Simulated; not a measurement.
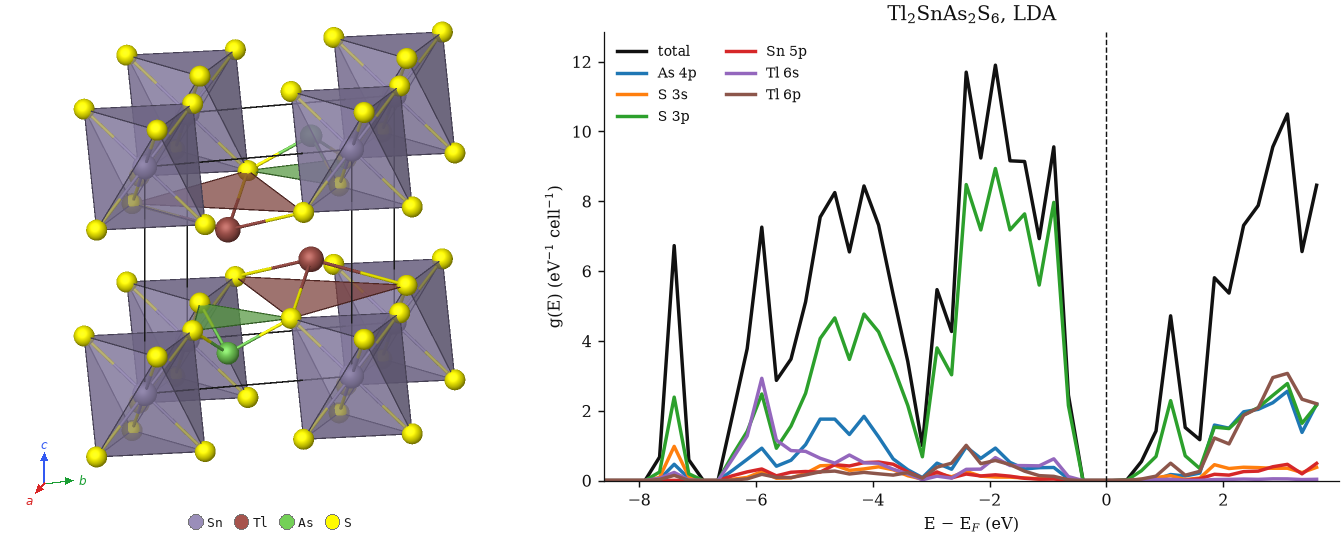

Density of states of Tl₂SnAs₂S₆, space group P-3, 11 atoms in the cell, a database entry, rescaled, beside the structure. Computed with an electronic-structure code: DFT with LDA, PAW plane waves, no spin polarisation, 5×5×4 k mesh. Energies are counted from the Fermi level. The partial curves are projected on Löwdin-orthogonalised atomic shells.

There is a gap; over the k points computed it is 0.89 eV. By projected weight, the top eV of the valence band is S 3p (85 %); the bottom eV of the conduction band is S 3p (50 %). The upper group of valence states starts about 5.8 eV under the valence-band top (which lies at −0.6 eV on this axis), with a gap beneath it; it holds about 38 electrons a cell.

The atoms aren't at rest in this cell (largest force 0.4 eV/Å), so the relaxed material can differ. Spin-orbit coupling is left out, which matters for Tl.

Time and hardware: the run behind this (11 atoms in its input) took 2.3 min (wall time) on one thread (processor not recorded). The program was a development build.
